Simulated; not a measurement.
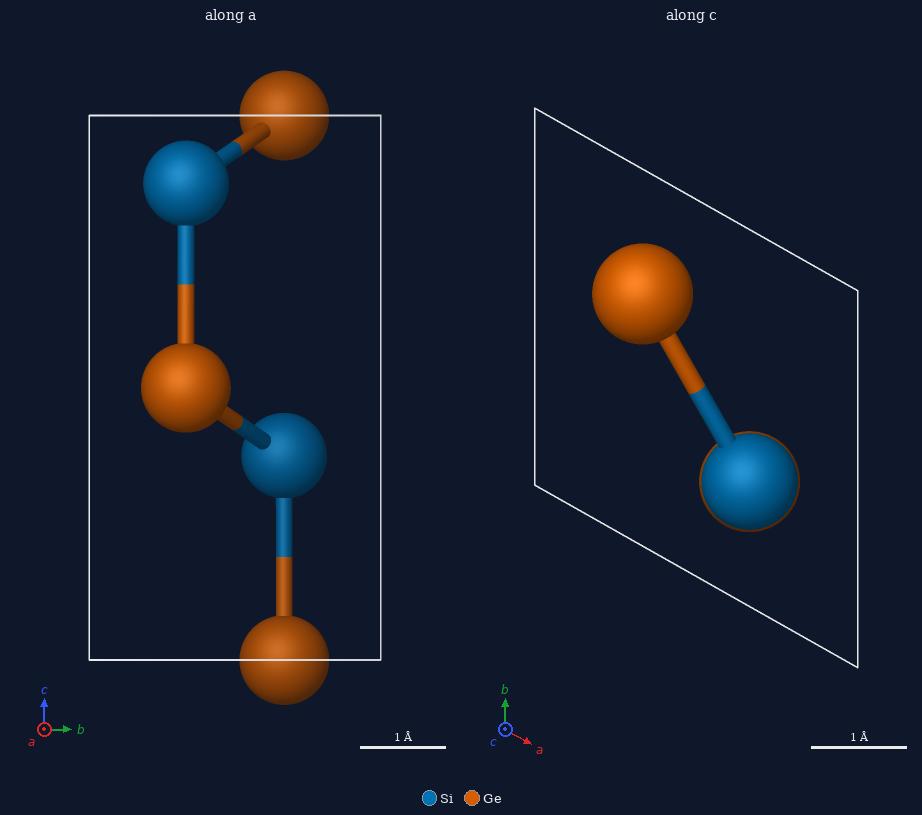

Crystal structure, ball-and-stick style, seen along the a axis and along the c axis. The outline marks the simulation cell.

The calculation's input:
```yaml
crystal:
  lattice:
    - [3.9054157694, 0.0, 0.0]
    - [-1.9527078847, 3.4542299001, 0.0]
    - [0.0, 0.0, 6.4505692967]
  atoms:
    - { symbol: Si, position: [0.6659191412, 0.3318382824, 0.8751649557] }
    - { symbol: Si, position: [0.3340808588, 0.6681617176, 0.3751649557] }
    - { symbol: Ge, position: [0.6655927815, 0.3311855629, 0.4998340443] }
    - { symbol: Ge, position: [0.3344072185, 0.6688144371, -0.0001659557] }
kpoints:
  mp_grid: { grid: [12, 12, 4] }
  band_path:
    path:
      - [0.0, 0.0, 0.0]
      - [0.5, 0.0, 0.0]
      - [0.3333333333, 0.3333333333, 0.0]
      - [0.0, 0.0, 0.5]
      - [0.5, 0.0, 0.5]
      - [0.3333333333, 0.3333333333, 0.5]
    npoints: 1
hamiltonian:
  xc: r2scan
scf:
  occupations: { method: fixed }
  n_extra_bands: 5
output:
  forces: true
  stress: true
  eigenvalues: true
  write_density: true
  write_potential: true
  elf: true
  volumetric_format: npy
```
Run as:
```sh
dft run input.yaml --threads 4 --pin off --max-ram 4608MiB --backend cpu --events-out ev --progress --plain --runs-dir out
```

Level of theory: DFT, r2SCAN, plane waves, PAW. Settings were 500 eV cutoff, the zone sampled with 12×12×4 points, no spin polarisation.

**Is it conducting or gapped at this level?**

A semiconductor at this level, with a gap of 0.48 eV, indirect; the smallest direct gap is 0.49 eV.

**What pressure does the calculation give for this cell?**

The computed pressure is -1.7 GPa (stretched: it would shrink). The stress isn't hydrostatic: its largest component is 3.7 GPa in size.

Provenance: a structure listed in the Materials Project. The cell was then strained or its atoms displaced on purpose. The program was used for an electronic-structure calculation on it.

The r2SCAN single point behind this (4 atoms in its input) took 33 s of wall time on 4 threads of Intel Xeon at 2.5 GHz (Skylake/Cascade Lake), with a peak memory of 0.7 GiB. The host was shared, and the program was a development build.
